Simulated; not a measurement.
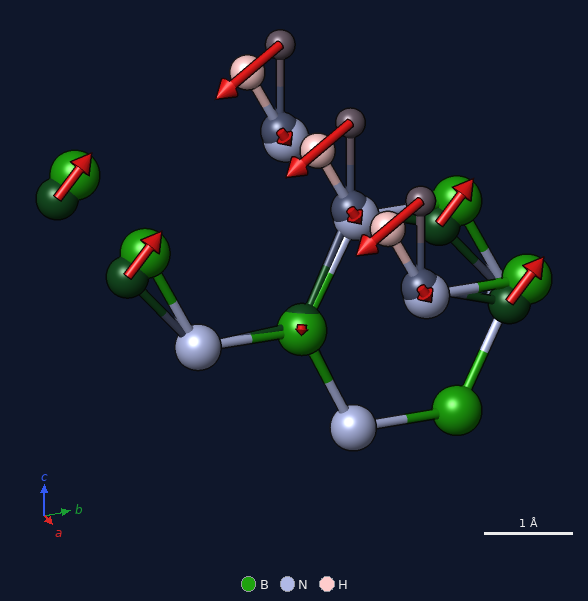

This is a constrained relaxation of a slab of composition B₆HN₆ (cut from the R3m phase). The starting structure is drawn faded, the final one solid; red arrows show the displacements, 2 times their true length.

The picture is a ball-and-stick view of the atoms within 4.2 Å of the atom that moves most (axes of the 2 × 2 repeat of the cell, outlined in the plane, without the vacuum), seen slightly off an axis.

Case: H put at a top N site. The slab is the (1 1 0) face of BN with H on it. 6 atoms are held fixed.

Method: DFT PBEsol, scalar-relativistic, plane waves, PAW.

Input
```yaml
crystal:
  lattice:
    - [3.7697979072, 0.0, 0.0]
    - [-1.6634819977, 4.0057209719, 0.0]
    - [0.0, 0.0, 25.2604866792]
  atoms:
    - { symbol: B, position: [0.0011289153, 0.5003763051, 0.3364939128] }
    - { symbol: "N", position: [0.0015720847, 0.1671906949, 0.3364939128] }
    - { symbol: B, position: [0.0011289153, 0.0003763051, 0.38606134] }
    - { symbol: "N", position: [0.0015720847, 0.6671906949, 0.38606134] }
    - { symbol: B, position: [0.0011289153, 0.5003763051, 0.4356287673] }
    - { symbol: "N", position: [0.0015720847, 0.1671906949, 0.4356287673] }
    - { symbol: B, position: [0.0003774459, -0.0012191432, 0.4844285724] }
    - { symbol: "N", position: [0.0022624062, 0.6668165474, 0.4854426806] }
    - { symbol: B, position: [0.0034928453, 0.5052138203, 0.5372865531] }
    - { symbol: "N", position: [-0.0005924872, 0.1692281629, 0.5344308579] }
    - { symbol: B, position: [0.0008127597, -0.0546046213, 0.5731459546] }
    - { symbol: "N", position: [0.0079814074, 0.6595830602, 0.587318344] }
    - { symbol: H, position: [0.0079814074, 0.6595830602, 0.6276976135], spin: 1.0 }
basis:
  ecutwfc: 420
kpoints:
  mp_grid: { grid: [8, 7, 1] }
hamiltonian:
  xc: pbesol
scf:
  occupations: { method: gaussian, width: 0.05 }
output:
  forces: true
  eigenvalues: true
  populations: true
magnetization:
  spin_polarized: true
relax:
  adjacent_minimum: "off"
  f_tol: 0.03
  max_steps: 70
  constraints: [{ sites: [0, 1, 2, 3, 4, 5] }]
efield:
  axis: 3
  dipole_correction: true
  ramp_width: 0.04
```

Launched with:
```bash
dft run input.yaml --threads 1 --pin off --max-ram 2560MiB --backend cpu --events-out ev --progress --plain --runs-dir out
```

**Which element moves most?**

Hydrogen: up to 0.54 Å, against 0.34 Å for boron.

**What did the optimiser do to the structure, and how much energy did it gain?**

The largest move is that of H13, 0.54 Å at 62° to the normal (−c side). Largest moves by element: H 0.54 Å, B 0.34 Å, N 0.12 Å. The cell stays as it was. Some distances before and after: B9–B11 2.117 → 2.469 Å, B11–N12 1.301 → 1.401 Å, N10–B11 1.379 → 1.428 Å, N8–B9 1.486 → 1.444 Å. Bond angles that change, for instance: B9–N12–H13 152.3° → 116.6°, N10–B11–N12 150.8° → 121.9°, B9–N12–B11 101.7° → 120.8°. The energy falls by 1.593 eV per cell of the calculation in 5 geometry steps. Largest force component left free by the constraints: 6.1 eV/Å at the start, 0.022 eV/Å at the end.

Limits of the set-up: the periodic images lie only 3.8 Å apart, so the values are limited by the cell's size.

The PBEsol relaxation behind this (13 atoms in its input) took 11 min on one thread of Intel Xeon Platinum 8375C (Ice Lake), with a peak memory of 1 GiB. The host was shared, so the time is rough. The program was a development build.
